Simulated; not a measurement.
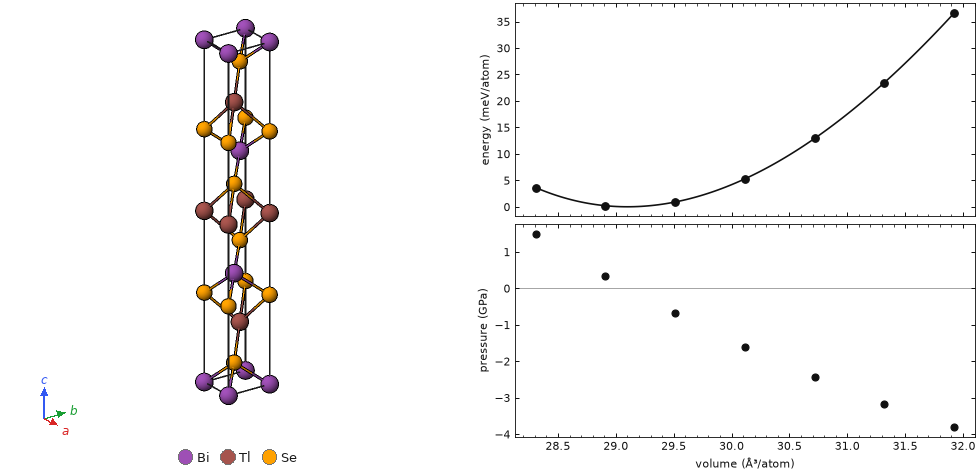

The picture above shows the energy and pressure against volume for TlBiSe₂, space group R-3m (No. 166). The conventional cell is drawn beside the plot.

Structure:
```xyz
4
Lattice="2.1412 1.2362 7.5850 -2.1412 1.2362 7.5850 0.0000 -2.4724 7.5850" Properties=species:S:1:pos:R:3 pbc="T T T"
Bi    0.0000    0.0000    0.0000
Tl    0.0000    0.0000   11.3775
Se    0.0000    0.0000    5.9435
Se    0.0000    0.0000   16.8114
```

Calculation: all-electron LAPW DFT, no spin polarisation; energies at scaled volumes of the given cell, shape and fractions fixed, counted from the fit's minimum, third-order Birch-Murnaghan fit. Level: PBEsol.

```csv
setting,value
k mesh,7×7×7
occupations,Fermi–Dirac
smearing width,0.05 eV
potentials,"all electron LAPW, scalar relativistic"
program settings,basis error eV/atom 0.002
```

### What equilibrium volume and bulk modulus follow from the curve?

A third-order Birch–Murnaghan fit gives V0 = 29.10 Å³/atom, B0 = 51 GPa and B′ = 4.7.

### Read off the course of the pressure.

It falls from 1.50 GPa at volume 28.31 Å³/atom to −3.81 GPa at 31.92 Å³/atom, and changes sign near 29.11 Å³/atom.

Caveats: spin-orbit coupling left out, heavy elements; shape and atomic fractions are frozen while scaling, which makes layered, chain and framework solids too stiff.

Cost: a run of the PBEsol equation of state behind this (4 atoms in its input) needed 62 s on 2 threads of AMD EPYC 9B45 (Zen 5). The host was shared, and the program was a development build.
